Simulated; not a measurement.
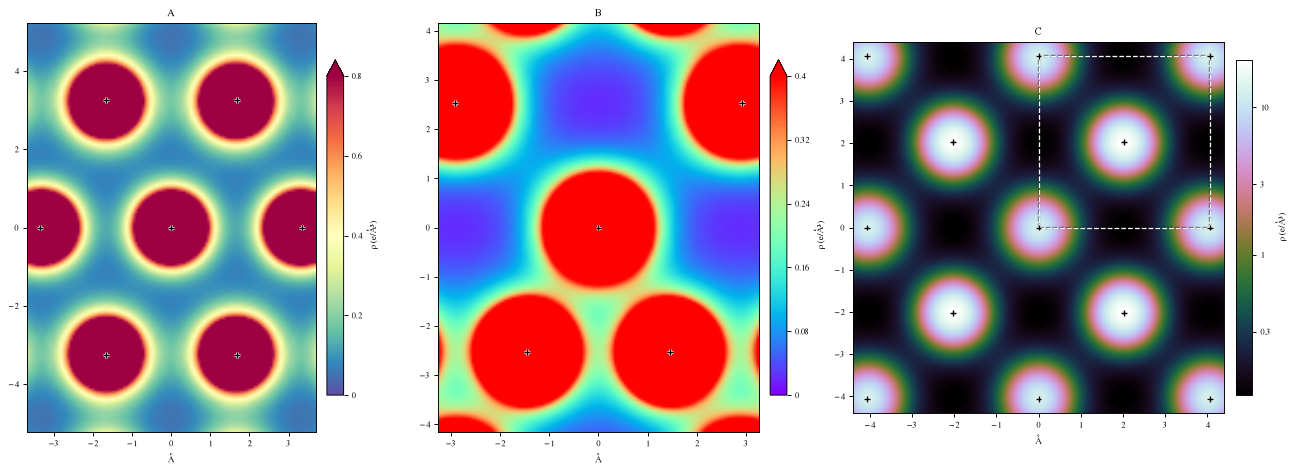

The valence pseudo-density of 3 systems, each on a plane through atoms (crosses mark nuclei in the plane).

The calculation used DFT PBEsol, scalar-relativistic, plane waves, PAW.

System 1: TlBi$_{2}$, the (110) plane of the conventional cell. Space group P6/mmm; a structure from a database of computed crystals, not necessarily the ambient phase; computed without spin polarisation.

System 2: BiPd, the (110) plane of the conventional cell. Space group P6₃/mmc; changed on purpose from its base cell (volume × 1.10, shape and atoms relaxed); computed pressure about −8 GPa in this cell.

```
Bi Pd
1.0
     4.39189    0.00000    0.00000
    -2.19595    3.80349    0.00000
     0.00000    0.00000    5.82464
Bi Pd
2 2
Direct
  0.33333 0.66667 0.25000
  0.66667 0.33333 0.75000
  0.00000 0.00000 0.00000
  0.00000 0.00000 0.50000
```

System 3: InAg$_{3}$, the (001) plane of the conventional cell. Space group Pm-3m; changed on purpose from its base cell (volume × 0.94); computed pressure about 8 GPa in this cell.

```
In Ag
1.0
     4.05369    0.00000    0.00000
     0.00000    4.05369    0.00000
     0.00000    0.00000    4.05369
In Ag
1 3
Direct
  0.00000 0.00000 0.00000
  0.00000 0.50000 0.50000
  0.50000 0.00000 0.50000
  0.50000 0.50000 0.00000
```

> Which map belongs to which system?

Panel A is system 1, TlBi$_{2}$: the plane holds Tl and Bi. Tl–Tl (3.34 Å): ρ at the midpoint is about 0.13 e/Å³. Panel B is system 2, BiPd: the plane holds Bi and Pd. Pd–Pd (2.91 Å): ρ is about 0.24 e/Å³ halfway. Panel C is system 3, InAg$_{3}$: the plane holds In and Ag. In–Ag (2.87 Å): the density is about 0.24 e/Å³ at the midpoint.

Wall-clock times: PBEsol single point (4 atoms), 24 s on one thread of Intel Xeon at 2.5 GHz (Skylake/Cascade Lake); PBEsol cell relaxation (3 atoms), 83 s on one thread of Arm Neoverse V1; PBEsol fixed-volume relaxation (4 atoms), 88 s on one thread of Intel Xeon at 2.5 GHz (Skylake/Cascade Lake). This isn't a like-for-like benchmark. The hosts were shared, so the times are rough. The program was a development build.
